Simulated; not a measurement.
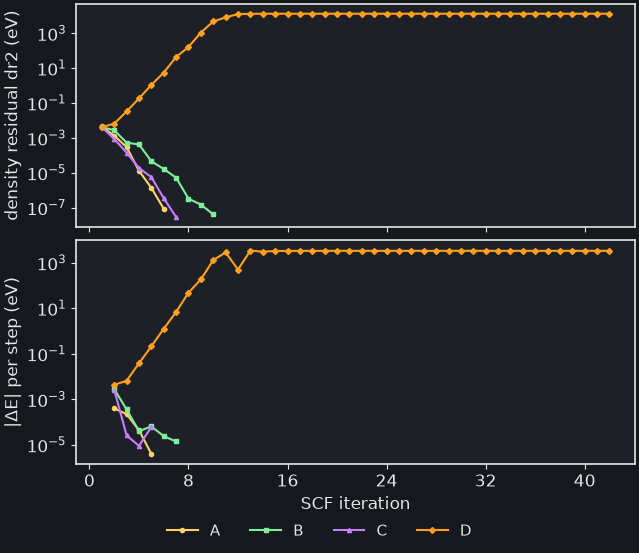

Convergence of one system under several settings.
- system: HgF (I4/mmm, 4 atoms in the cell)
- method: unnamed code, DFT, PBE, PAW, plane waves, scalar-relativistic; cutoff 420 eV, 7×7×9 k-mesh, Fermi–Dirac smearing of 0.02 eV
All start from atomic densities corrected by a trained network.

A: Anderson, beta 0.8, backtracking line search
B: Broyden, beta 0.1, history 8, no preconditioner
C: default SCF settings
D: linear mixing, beta 0.9, no preconditioner

Q: How did each run end?

A: Run A converged in 6 iterations. Run C converged in 7 iterations. Run B converged in 10 iterations. Run D was cut off by the time limit at iteration 42 (the residual grew by about 7 orders of magnitude and ended in a two-step oscillation).

The converged runs agree in energy within 1 meV per atom.

Timing: 4 timed runs behind this (inputs of 4 atoms; 1 unconverged or failed) lasted 5.5 s to 4.4 min of wall time each, on 2 threads of Arm Neoverse V2. The hosts were shared, so the times are rough. The program was a development build.
